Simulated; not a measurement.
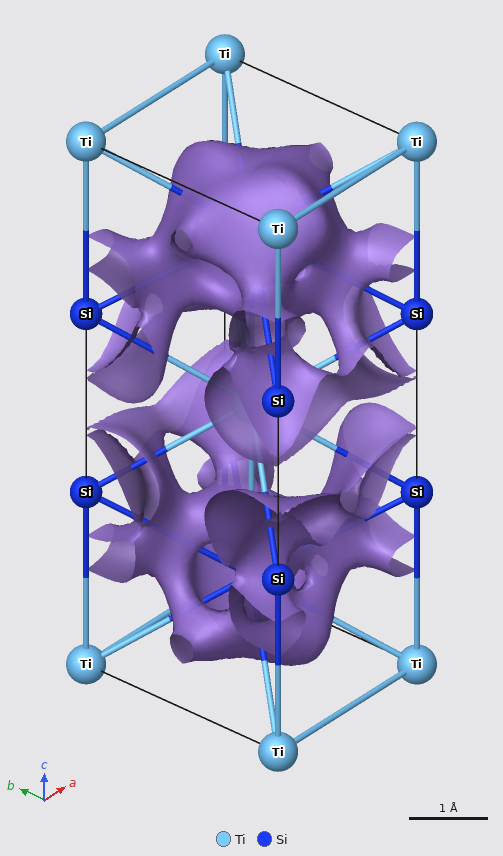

Figure 1: TiSi$_{2}$. Isosurface of the ELF at 0.6 (purple), seen at an oblique angle. Only the valence region is drawn (cores and ρ < 0.01 e/Å³ removed). Sticks mark near contacts.

Space group Immm; a cell that goes back to a database of computed crystals (as listed there, or changed since), not necessarily the ambient phase; computed pressure about 30 GPa in this cell.

Computed with Kohn-Sham DFT of a periodic cell, PBEsol, built-in PAW.

In a PAW calculation such maps are meaningful between the atoms, not at the nuclei.

```yaml
crystal:
  lattice:
    - [2.75881, 0.00000, 0.00000]
    - [0.00000, 3.24813, 0.00000]
    - [0.00000, 0.00000, 7.96954]
  atoms:
    - { symbol: Ti, position: [0.00000, 0.00000, 0.00000] }
    - { symbol: Ti, position: [0.50000, 0.50000, 0.50000] }
    - { symbol: Si, position: [0.00000, 0.00000, 0.67044] }
    - { symbol: Si, position: [0.50000, 0.50000, 0.17044] }
    - { symbol: Si, position: [0.00000, 0.00000, 0.32956] }
    - { symbol: Si, position: [0.50000, 0.50000, 0.82956] }
```

Question: What do the ELF domains correspond to?

Answer: The surface consists of sheets that run through the cell in two directions, counted in one cell of 6 atoms. Regions shared between cells count once. Profiles from the grid: Si–Si (2.48 Å): the ELF peaks at about 0.65 between the atoms. Ti–Si (2.53 Å): the ELF peaks at about 0.70 in the valence shell of Si, 0.9 Å from its nucleus, and is about 0.35 at the midpoint.

Question: Does the calculation make it a metal, or give it a gap?

Answer: It is metallic or semimetallic at this level of theory: no gap opens.

Cost: the PBEsol cell relaxation behind this (3 atoms in its input) needed 85 s (wall time) on 2 threads of Intel Xeon at 2.5 GHz (Skylake/Cascade Lake), with a peak memory of 0.52 GiB. Launch command: `dft run input.yaml --threads 2 --pin off --max-ram 5632MiB --backend cpu --events-out ev --progress --plain --runs-dir out`. The host was shared with other jobs. The program was a development build.
